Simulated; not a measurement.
The input:

```
crystal:
  lattice:
    - [1.5013377289, 0.8667977419, 5.7799357912]
    - [-1.5013377289, 0.8667977419, 5.7799357912]
    - [0.0, -1.7335954839, 5.7799357912]
  atoms:
    - { symbol: Al, position: [0.8069538423, 0.8069538423, 0.8069538423] }
    - { symbol: Al, position: [0.3066867293, 0.3066867293, 0.3066867293] }
    - { symbol: O, position: [0.9719399464, 0.9719399464, 0.9719399464] }
    - { symbol: O, position: [0.41786818, 0.41786818, 0.41786818] }
    - { symbol: O, position: [0.1935502821, 0.1935502821, 0.1935502821] }
kpoints:
  mp_grid: { grid: [10, 10, 10] }
  band_path:
    path:
      - [[0.0, 0.0, 0.0], [-0.5, -0.5, -0.5], [-0.5, -0.1816600020477, -0.8183399979523]]
      - [[-0.1816600020477, 0.1816600020477, -0.5], [1.41177236156e-16, -1.415387355297e-16, -0.5], [0.0, 0.0, 0.0], [1.517710467019e-16, 0.3408300010239, -0.3408300010239]]
      - [[-0.3408300010239, -1.417194852165e-16, -0.6591699989761], [-0.5, -1.417194852165e-16, -0.5], [0.0, 0.0, 0.0]]
    npoints: 10
hamiltonian:
  xc: pbe
scf:
  occupations: { method: fermi_dirac, width: 0.02 }
  n_extra_bands: 5
output:
  forces: true
  stress: true
  eigenvalues: true
```

System: Al2O3, space group R3m, 5 atoms in the primitive cell, relaxed with r2SCAN.

Computed with an electronic-structure code: PBE, built-in PAW set, no spin polarisation, no spin-orbit coupling, 10×10×10 k mesh, 420 eV cutoff, Fermi-Dirac smearing of 0.02 eV.

What will the band structure and density of states look like? The path is Γ–T–H2|H0–L–Γ–S0|S2–F–Γ.

The material is gapped. The gap along this path is 4.28 eV and direct: both edges lie at Γ. The top valence level at Γ is a single band, not degenerate (spin aside). The direct gaps are 4.28 eV at Γ, 6.82 eV at T and 7.97 eV at F. Within the window shown, the tallest peak of the filled states lies 1.3 eV under the valence-band top, at about 4.4 states per eV and cell.

LDA, GGA and most meta-GGA functionals understate gaps. The cell is at 7 GPa in this functional. The usual form of Al2O3 is corundum. In reduced coordinates of the cell that was run, L is (0.5, 0, 0) and F is (0.5, 0.5, 0).

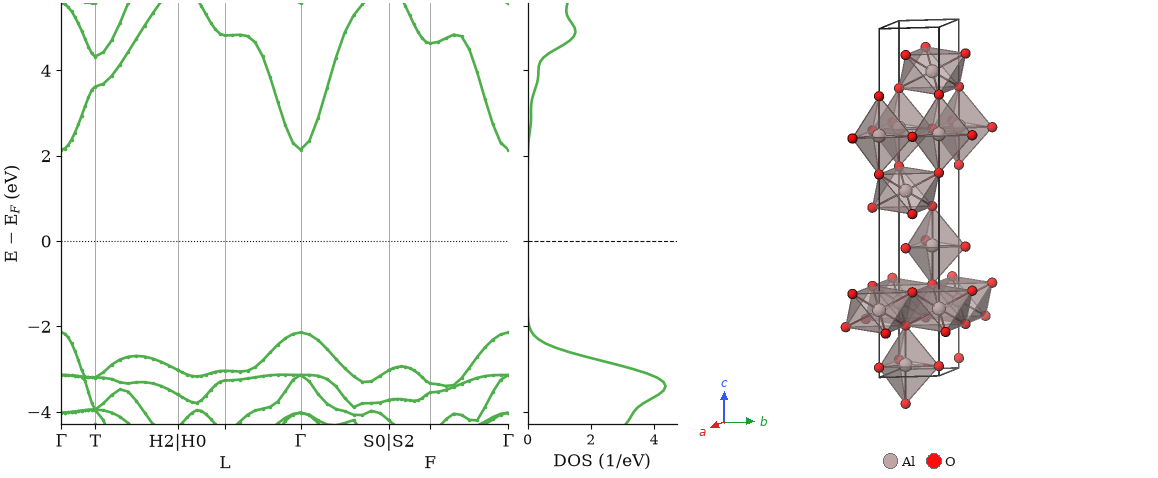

Band structure and density of states, beside the structure. Energies are counted from the Fermi level. The DOS curve is built from the levels of the k mesh with Gaussians 0.55 eV wide, which also blur the band edges; ripples of that width can come from the mesh.

The PBE band structure behind this (5 atoms in its input) needed 1.6 s on 4 threads of Intel Xeon 6975P-C (Granite Rapids). The command was `dft run input.yaml --threads 4 --pin off --max-ram 6451MiB --backend cpu --events-out ev --progress --plain --runs-dir out`. The host was shared with other jobs. The program was a development build.
